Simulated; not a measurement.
# Band-structure calculation, with input and output: SnSeS

SnSeS (3 atoms in the cell), computed with DFT, r2SCAN, plane waves, PAW, no spin polarisation.

The structure derives from a Materials Project entry. The geometry comes from this level: r2scan-rvv10 (a point of a series of strains). It belongs to a series of runs on one base structure; here: biaxial_xy strain -5.1%.

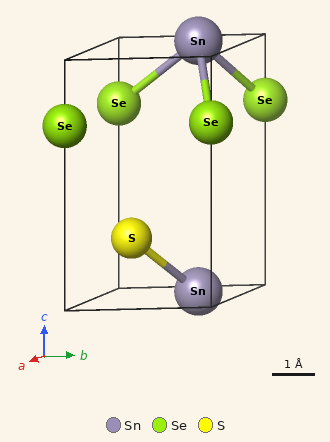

**Figure 1.** The structure as given in the input (ball-and-stick view of the cell of the calculation, seen slightly off an axis). Near neighbours in the crystal (not all of them lie inside the picture): Sn has 3 S at 2.54 Å and 3 Se at 2.63 Å; Se has 3 Sn at 2.63 Å; S has 3 Sn at 2.54 Å.

The input:
```yaml
crystal:
  lattice:
    - [3.5515181901, 0.0, 0.0]
    - [-1.775759095, 3.0757049747, 0.0]
    - [0.0, 0.0, 6.0968352019]
  atoms:
    - { symbol: Sn, position: [0.3333333333, 0.6666666667, 0.0078725295] }
    - { symbol: Se, position: [0.0, 0.0, 0.7372472057] }
    - { symbol: S, position: [0.6666666667, 0.3333333333, 0.2548812648] }
kpoints:
  mp_grid: { grid: [12, 12, 4] }
  band_path:
    path:
      - [0.0, 0.0, 0.0]
      - [0.5, 0.0, 0.0]
      - [0.3333333333, 0.3333333333, 0.0]
      - [0.0, 0.0, 0.5]
      - [0.5, 0.0, 0.5]
      - [0.3333333333, 0.3333333333, 0.5]
      - [0.0, 0.466146, 0.375]
    npoints: 1
hamiltonian:
  xc: r2scan
scf:
  occupations: { method: fixed }
  n_extra_bands: 4
output:
  forces: true
  stress: true
  eigenvalues: true
  write_density: true
  write_potential: true
  elf: true
  volumetric_format: npy
```

Launched with:
```bash
dft run input.yaml --threads 4 --pin off --max-ram 4608MiB --backend cpu --events-out ev --progress --plain --runs-dir out
```

The program's output:
```
scf.n_extra_bands = 4 over 18 filled bands (N_el = 36.0): the run solves 22 bands
Engine: dft, aarch64-unknown-linux-gnu
Pseudopotentials: kind: paw
Pseudopotential: Sn, paw, valence charge 14, recommended cutoff 500 eV (meta_gga), Sn.paw
Pseudopotential: Se, paw, valence charge 16, recommended cutoff 500 eV (meta_gga), Se.paw
Pseudopotential: S, paw, valence charge 6, recommended cutoff 500 eV (meta_gga), S.paw
Functional definition: r2SCAN
  parameter k0 = 0.174
  parameter k1 = 0.065
  parameter a1 = 4.9479
  exchange = r2scan_x(k0 = k0, k1 = k1, a1 = a1)
  correlation = r2scan_c
Crystal: 3 atoms, lattice volume = 66.598 Å³
Basis set: ecut = 500 eV, 1691 PW (Γ), exchange–correlation on 108×108×180 points (64 copies of the dense FFT grid, shifted against one another)
Bands: 22, of which v1, the nominal top of the filled ones, is band 18 counted from 1 (17 counted from 0)
Symmetry: 6 space group operations
Space group: P3m1 (ITA 156), of the structure as read, at distance tolerance 4.1e-5 Å
k-points: 69 of 576 (time reversal used)
Non-local potential: Sn, projectors of the file, l = 0: 2, l = 1: 2, l = 2: 2, l = 3: 2
Non-local potential: Se, projectors of the file, l = 0: 2, l = 1: 2, l = 2: 3, l = 3: 1
Non-local potential: S, projectors of the file, l = 0: 2, l = 1: 2, l = 2: 2
PAW form: soft (Blöchl's): semilocal exchange-correlation on the pseudo side does not see the compensation charge
PAW frozen core: Sn, regenerated for the run's functional (the file was generated under x = pbe(κ = 0.804, μ = 0.2195149727645171), c = pbe(β = 0.06672455060314922))
PAW frozen core: Se, regenerated for the run's functional (the file was generated under x = pbe(κ = 0.804, μ = 0.2195149727645171), c = pbe(β = 0.06672455060314922))
PAW frozen core: S, regenerated for the run's functional (the file was generated under x = pbe(κ = 0.804, μ = 0.2195149727645171), c = pbe(β = 0.06672455060314922))
PAW one-centre angular grid: Sn, 590 points (default); XC on 249 of its mesh's 2787 points in the sphere
PAW one-centre angular grid: Se, 590 points (default); XC on 160 Gauss nodes
PAW one-centre angular grid: S, 302 points (default); XC on 160 Gauss nodes
Initial density: superposition of atomic densities (neutral atoms: chi_scale 0, normalization atom), corrected by the library's trained network
Initial wavefunctions: pseudopotential atomic-orbital guess
Functional: x = r2scan, c = r2scan; τ floored in thin density (d = 2e-4 eV/Å³)
SCF iter   1: F=—  HF=-12423.610410 eV  |F-HF|=—  |Δ(HF+E_count)|=         —  Δρ=7.14e-3  dr2=4.37e-2  dr2_τ=1.53e-2  ethr=1.77e-3  ⟨swp⟩=5.0  Hψ=6216  notcnv=0  defer=127
preconditioner: auto → Resta (q_TF=auto, 2.462 Å⁻¹)  ε∞=2.9  [insulator: Δε(μ)=0.908 eV  Ē_g=16.940 eV  n_scr=22 (ndim 8)  ℏωp=23.2 eV  f_vac=0.027  ε∞_Penn≈2.9]
SCF iter   2: F=—  HF=-12423.640243 eV  |F-HF|=—  |Δ(HF+E_count)|=   2.98e-2  Δρ=3.38e-3  dr2=5.34e-3  dr2_τ=2.85e-4  ethr=1.21e-4  ⟨swp⟩=2.9  Hψ=3380  notcnv=0  defer=138
SCF iter   3: F=—  HF=-12423.640317 eV  |F-HF|=—  |Δ(HF+E_count)|=   7.40e-5  Δρ=1.37e-3  dr2=7.53e-4  dr2_τ=1.99e-5  ethr=1.48e-5  ⟨swp⟩=3.0  Hψ=2898  notcnv=0  defer=138
SCF iter   4: F=—  HF=-12423.640401 eV  |F-HF|=—  |Δ(HF+E_count)|=   8.42e-5  Δρ=2.32e-4  dr2=2.44e-5  dr2_τ=1.08e-6  ethr=2.09e-6  ⟨swp⟩=2.3  Hψ=2349  notcnv=0  defer=138
SCF iter   5: F=—  HF=-12423.640408 eV  |F-HF|=—  |Δ(HF+E_count)|=   6.54e-6  Δρ=6.72e-5  dr2=2.11e-6  dr2_τ=6.12e-8  ethr=6.78e-8  ⟨swp⟩=2.0  Hψ=2725  notcnv=0
SCF iter   6: F=-12423.640409 eV  HF=-12423.640409 eV  |F-HF|=1.68e-8  |Δ(HF+E_count)|=   1.33e-6  Δρ=1.03e-5  dr2=8.17e-8  dr2_τ=4.28e-9  ethr=2.78e-10  ⟨swp⟩=9.6  Hψ=12321  notcnv=0
SCF 1 converged in 6 iterations: F = -12423.640409 eV  dr2 = 8.17e-8
  greatest PAW one-centre occupation: 1.000 electrons in one spin orbital (limit 2), on the Se atom at site 1 (counted from 0), in its partial waves of l = 2
```

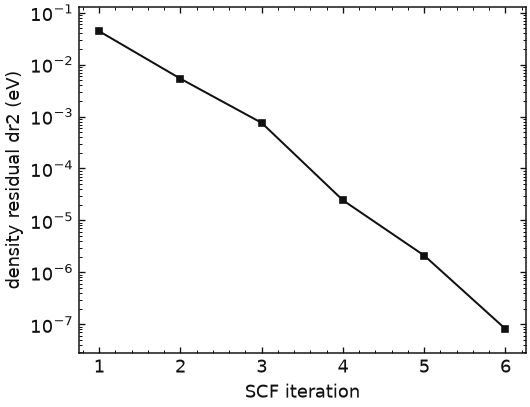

**Figure 2.** Convergence of the self-consistent field: density residual dr2 against the SCF iteration. The residual falls at every step.

```
NSCF: frozen V_eff on 7 k-points
SCF converged after 6 iterations
Free energy (F): -12423.640409 eV
Harris-Foulkes:  -12423.640409 eV  (|F-HF|=1.68e-8)
Internal energy: -12423.640409 eV  (E = F + TS)
E sigma→0 (E₀):  -12423.640409 eV
Fermi energy:    8.831094 eV
--- Per-component energies (eV) ---
  E_band       = -478.070441
  E_kinetic    = 416.596780
  E_local      = -3955.243581  (includes V_loc(G=0)·N_el)
  E_nonlocal   = -597.839895
  E_hartree    = 2059.408695
  E_xc         = -564.586808
  E_vxc        = -304.579458  (∫ρ·V_xc dr)
  E_paw        = -6700.192477  (= ΣΔE_a)
  E_vpaw       = -171.698546  (= ΣTr[D̂ρ^β])
  E_aug_tail   = -0.000208  (compensation charges beyond the density's cutoff)
  E_vtau       = 15.882524  (kinetic-family band-sum trace: ∫τ·v_τ [+ j·A + Jᵃ·Aᵃ] dr)
  E_ewald      = -3080.643698
  E_core_change = -1.139217  (= ΣΔE_core)
  E_smearing   = -0.000000  (= −TS)
  E_closure    = -0.000000  (closes the sum)
  Σ components = -12423.640409   (vs F -12423.640409, Δ=0.00e0)
--- Forces (eV/Å), atoms counted from 1 ---
  atom   1  Sn     0.00000000     0.00000000     0.00308302
  atom   2  Se     0.00000000     0.00000000     0.03922389
  atom   3  S     -0.00000000    -0.00000000    -0.04225574
  max |Σ_I F_I| component: 5.12e-5 eV/Å
--- Stress (GPa, compression-positive) ---
       11.315646      -0.000000      -0.000000
       -0.000000      11.315646       0.000000
       -0.000000       0.000000       2.552880
  P = ⅓ Tr σ = 8.3947 GPa (83.947 kbar)
--- Band table (eV; the first three rows and the last of 69) ---
  k-point 0: bands = ["-38.9666", "-38.9661", "-38.9661", "-38.9502", "-38.9502", "-13.5557", "-13.5557", "-13.4776", "-13.4516", "-13.4516", "-6.6205", "-4.6048", "1.6698", "7.6367", "7.6367", "7.8293", "8.7453", "8.7453", "10.8795", "12.9172", "14.3555", "14.3555"]
  k-point 1: bands = ["-38.9666", "-38.9661", "-38.9661", "-38.9502", "-38.9502", "-13.5557", "-13.5557", "-13.4775", "-13.4517", "-13.4517", "-6.5280", "-4.8126", "2.2157", "6.6746", "7.6211", "7.6211", "8.7883", "8.7883", "11.6997", "12.9972", "14.2149", "14.2149"]
  k-point 2: bands = ["-38.9666", "-38.9661", "-38.9661", "-38.9502", "-38.9502", "-13.5557", "-13.5557", "-13.4773", "-13.4517", "-13.4517", "-6.4144", "-5.0325", "2.9887", "5.5206", "7.6064", "7.6064", "8.8311", "8.8311", "12.2524", "13.1069", "14.0825", "14.0825"]
  k-point 68: bands = ["-38.9665", "-38.9665", "-38.9656", "-38.9492", "-38.9491", "-13.5820", "-13.5745", "-13.4648", "-13.4645", "-13.4116", "-3.8684", "-3.7052", "0.9160", "3.6529", "3.8822", "4.1948", "7.5571", "7.7714", "11.3424", "13.2898", "13.3064", "15.1859"]
```

File bands.tsv:
```
# k_distance	band_0	band_1	band_2	band_3	band_4	band_5	band_6	band_7	band_8	band_9	band_10	band_11	band_12	band_13	band_14	band_15	band_16	band_17	band_18	band_19	band_20	band_21
# fermi_ev = 8.831094
# lock_threshold_ev = 1e-6
# [0, 0, 0] at k_distance = 0.000000
# [0.5, 0, 0] at k_distance = 1.021422
# [0.3333333333, 0.3333333333, 0] at k_distance = 1.611140
# [0, 0, 0.5] at k_distance = 2.898225
# [0.5, 0, 0.5] at k_distance = 3.919647
# [0.3333333333, 0.3333333333, 0.5] at k_distance = 4.509365
# [0, 0.466146, 0.375] at k_distance = 5.116938
# levels_relative_to = fermi_ev
# free_energy_ev = -12423.640409
# largest_residual_norms_ev = 2.591e-4 2.439e-4 2.373e-4 2.514e-4 3.198e-4 9.238e-4 1.064e-3 1.157e-3 8.875e-4 1.070e-3 1.446e-3 9.655e-4 1.989e-3 1.617e-3 2.328e-3 2.013e-3 1.565e-3 1.650e-3 1.305e-3 1.332e-3 1.048e-3 1.371e-3
0.000000	-47.797699	-47.797205	-47.797205	-47.781328	-47.781328	-22.386814	-22.386814	-22.308668	-22.282742	-22.282742	-15.451601	-13.435929	-7.161329	-1.194399	-1.194399	-1.001796	-0.085822	-0.085822	2.048389	4.086072	5.524446	5.524446
1.021422	-47.797803	-47.797308	-47.796781	-47.781219	-47.779531	-22.487015	-22.341838	-22.328758	-22.253536	-22.238057	-13.279674	-12.553077	-7.791519	-5.492302	-3.932844	-3.041381	-2.064227	-0.632960	1.413707	4.219604	5.330302	5.750619
1.611140	-47.797610	-47.797568	-47.796646	-47.780311	-47.780242	-22.412872	-22.405425	-22.295839	-22.295582	-22.242862	-12.717476	-12.557541	-8.006271	-4.618625	-4.328057	-4.238142	-2.516720	-2.295456	1.212107	6.348736	6.418082	7.715458
2.898225	-47.797699	-47.797205	-47.797205	-47.781328	-47.781328	-22.386809	-22.386809	-22.308438	-22.282761	-22.282761	-15.245536	-13.863622	-5.842376	-3.310513	-1.224709	-1.224709	0.000000	0.000000	3.421314	4.275800	5.251430	5.251430
3.919647	-47.797804	-47.797308	-47.796781	-47.781219	-47.779531	-22.487364	-22.342000	-22.328812	-22.253542	-22.237883	-13.160577	-12.647335	-7.996249	-5.980262	-2.865030	-2.844417	-1.523782	-1.029304	0.822112	3.992447	4.943582	5.725023
4.509365	-47.797610	-47.797568	-47.796646	-47.780311	-47.780242	-22.413088	-22.405644	-22.295879	-22.295622	-22.242719	-12.699488	-12.536276	-7.915088	-5.178150	-4.948917	-4.636306	-1.274007	-1.059696	2.511332	4.458740	4.475305	6.354790
5.116938	-47.797797	-47.797307	-47.796790	-47.781220	-47.779551	-22.486036	-22.341472	-22.328907	-22.254440	-22.238714	-13.233425	-12.628628	-7.950799	-5.836577	-2.997544	-2.876942	-1.609608	-0.966585	0.773562	4.344150	5.031010	5.819724
```

File rho_z.tsv:
```
# z_ang	rho[e/angstrom^3]
# format = dft-planar-average/11
# lattice	3.551518190	-0.000000000	0.000000000
# lattice	-1.775759095	3.075704975	0.000000000
# lattice	0.000000000	0.000000000	6.096835202
# sites	3
# site	50	0.000000000	2.050469983	0.047997515
# site	34	0.000000000	0.000000000	4.494874716
# site	16	1.775759095	1.025234992	1.553969068
0.000000	1.208175e0
0.135485	1.186403e0
0.270970	1.023021e0
0.406456	7.976861e-1
0.541941	5.978966e-1
0.677426	4.701097e-1
0.812911	4.138700e-1
0.948397	4.028287e-1
1.083882	4.064476e-1
1.219367	4.039230e-1
1.354852	3.899569e-1
1.490337	3.712934e-1
1.625823	3.560377e-1
1.761308	3.439479e-1
1.896793	3.259051e-1
2.032278	2.926694e-1
2.167764	2.439748e-1
2.303249	1.888327e-1
2.438734	1.383629e-1
2.574219	9.920139e-2
2.709705	7.262212e-2
2.845190	5.718127e-2
2.980675	5.145134e-2
3.116160	5.463697e-2
3.251645	6.706569e-2
3.387131	8.969961e-2
3.522616	1.243931e-1
3.658101	1.720972e-1
3.793586	2.429360e-1
3.929072	3.691063e-1
4.064557	6.074024e-1
4.200042	1.010795e0
4.335527	1.502096e0
4.471012	1.799149e0
4.606498	1.666904e0
4.741983	1.229034e0
4.877468	7.983475e-1
5.012953	5.325785e-1
5.148439	4.098059e-1
5.283924	3.729134e-1
5.419409	3.941755e-1
5.554894	4.762770e-1
5.690380	6.338844e-1
5.825865	8.539733e-1
5.961350	1.075874e0
```

File v_z.tsv:
```
# z_ang	v_es[eV]	v_tot[eV]
# format = dft-planar-average/11
# xc	r2scan
# density_cutoff_ev	2000
# datasets	Sn=:simpson_from_first_knot:soft:shift=0	Se=:simpson_from_first_knot:soft:shift=0	S=:simpson_from_first_knot:soft:shift=0
# lattice	3.551518190	-0.000000000	0.000000000
# lattice	-1.775759095	3.075704975	0.000000000
# lattice	0.000000000	0.000000000	6.096835202
# sites	3
# site	50	0.000000000	2.050469983	0.047997515
# site	34	0.000000000	0.000000000	4.494874716
# site	16	1.775759095	1.025234992	1.553969068
0.000000	6.764715e0	-7.320239e0
0.135485	6.651802e0	-7.436582e0
0.270970	5.945755e0	-7.905895e0
0.406456	4.952123e0	-8.410602e0
0.541941	4.084546e0	-8.672104e0
0.677426	3.591852e0	-8.684947e0
0.812911	3.358033e0	-8.676434e0
0.948397	3.169592e0	-8.844202e0
1.083882	2.964797e0	-9.101831e0
1.219367	2.812870e0	-9.219092e0
1.354852	2.851533e0	-9.206311e0
1.490337	3.097312e0	-8.851399e0
1.625823	3.509774e0	-8.157115e0
1.761308	4.145784e0	-7.054132e0
1.896793	5.153990e0	-5.470371e0
2.032278	6.699852e0	-3.309355e0
2.167764	8.677106e0	-5.986021e-1
2.303249	1.061096e1	2.127192e0
2.438734	1.203556e1	4.354073e0
2.574219	1.289613e1	5.949784e0
2.709705	1.339602e1	7.089433e0
2.845190	1.365323e1	7.895310e0
2.980675	1.371663e1	8.323733e0
3.116160	1.360796e1	7.966982e0
3.251645	1.331351e1	7.132006e0
3.387131	1.279284e1	6.003522e0
3.522616	1.188183e1	4.361977e0
3.658101	1.045008e1	2.099048e0
3.793586	8.883743e0	-3.018447e-1
3.929072	7.677162e0	-2.304081e0
4.064557	6.914504e0	-3.747963e0
4.200042	6.430704e0	-4.835505e0
4.335527	6.087936e0	-5.651904e0
4.471012	5.814567e0	-6.231470e0
4.606498	5.558795e0	-6.645929e0
4.741983	5.284969e0	-6.935560e0
4.877468	4.975591e0	-7.148546e0
5.012953	4.640141e0	-7.422631e0
5.148439	4.274981e0	-7.687656e0
5.283924	3.992502e0	-7.803380e0
5.419409	3.911542e0	-7.942517e0
5.554894	4.021028e0	-8.176663e0
5.690380	4.488908e0	-8.282444e0
5.825865	5.346307e0	-8.047542e0
5.961350	6.243898e0	-7.624434e0
```

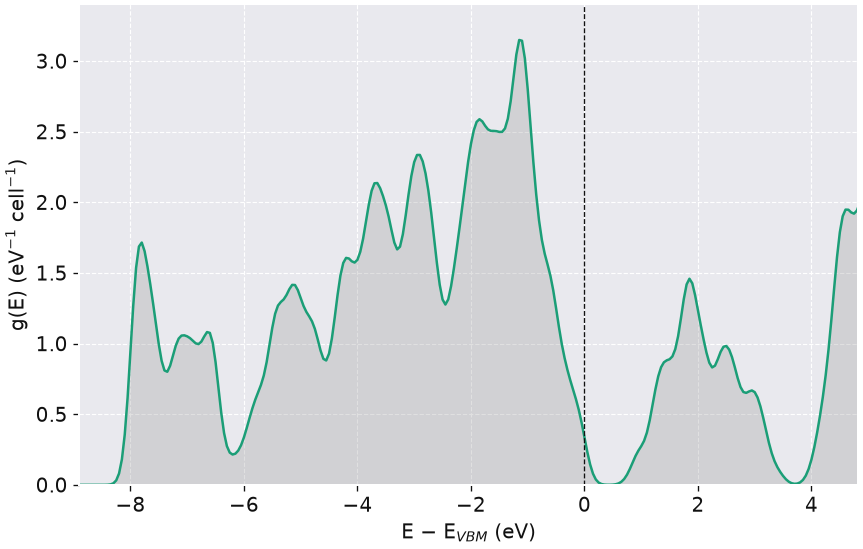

**Figure 3.** Density of states (the curve is built from the levels of the k mesh with Gaussians 0.3 eV wide, which also blur the band edges), with energies from the valence-band top. There is a gap of 0.82 eV on the k-point mesh. Small ripples come from the finite k-point mesh.

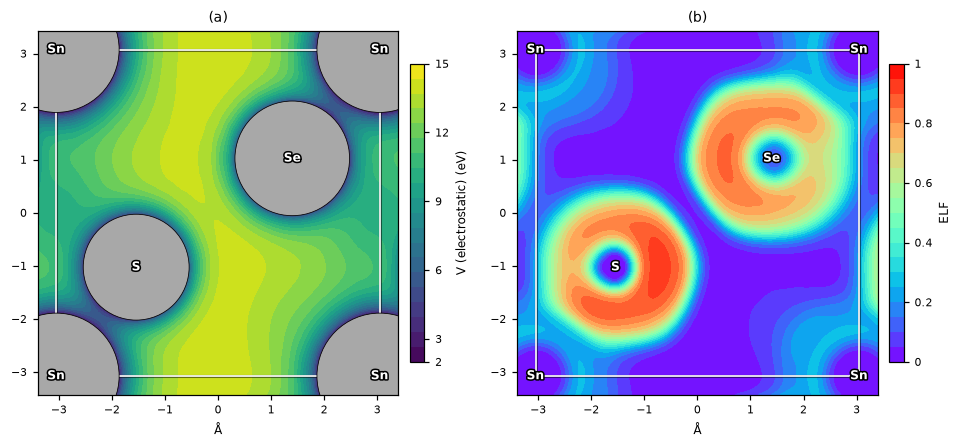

**Figure 4.** (a) electrostatic potential energy of an electron; (b) electron localisation function on the (110) plane of the conventional cell. Grey discs, where drawn, cover atomic cores. Atoms in the plane: Sn, Se and S. Sn–S (2.54 Å): the ELF is about 0.55 at the midpoint. Sn–Se (2.63 Å): the ELF is about 0.60 at the midpoint. Outside the cores the potential energy rises away from the atoms and is highest about 2.5 Å from the nearest atoms; outside the discs it spans about 11 eV, and its zero is arbitrary. The fields are those of the smooth PAW valence density.

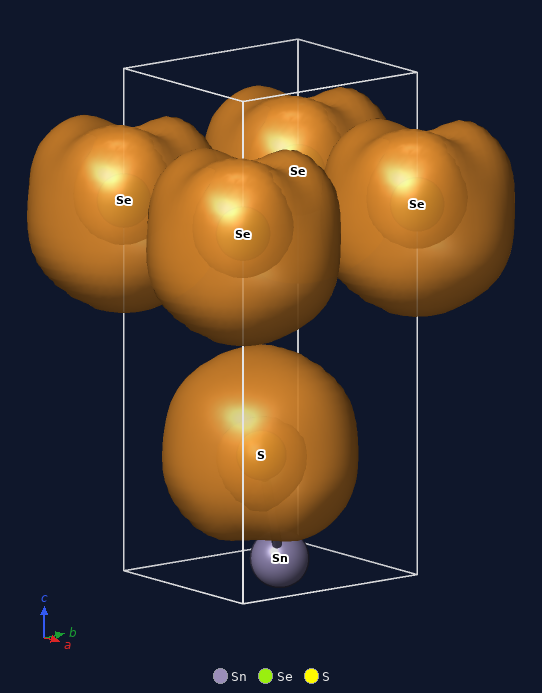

**Figure 5.** Isosurface of the electron localisation function at 0.7 (orange), seen slightly off an axis. Core shells and regions of very low density are left out. Sticks mark near contacts. The outline is the cell set on symmetry axes. Values along the shortest contacts: Sn–S (2.54 Å): the ELF is about 0.55 at the midpoint. Sn–Se (2.63 Å): the ELF is about 0.60 at the midpoint.

Results in brief:

```json
{"quantity": "outcome", "value": "converged"}
{"quantity": "space group (tolerance 0.01 Å)", "value": "P3m1 (156)"}
{"quantity": "electrons treated", "value": "36"}
{"quantity": "free energy", "value": "−12423.6404 eV"}
{"quantity": "Fermi energy", "value": "8.831 eV"}
{"quantity": "gap on the k-point mesh", "value": "0.82 eV"}
{"quantity": "pressure", "value": "8.39 GPa"}
{"quantity": "largest force (length of the vector)", "value": "0.042 eV/Å"}
{"quantity": "hardware", "value": "4 threads of Arm Neoverse V1, 24 GiB of memory available, shared host"}
{"quantity": "wall time", "value": "7.4 s (CPU time 28 s)"}
{"quantity": "peak memory", "value": "0.52 GiB"}
```
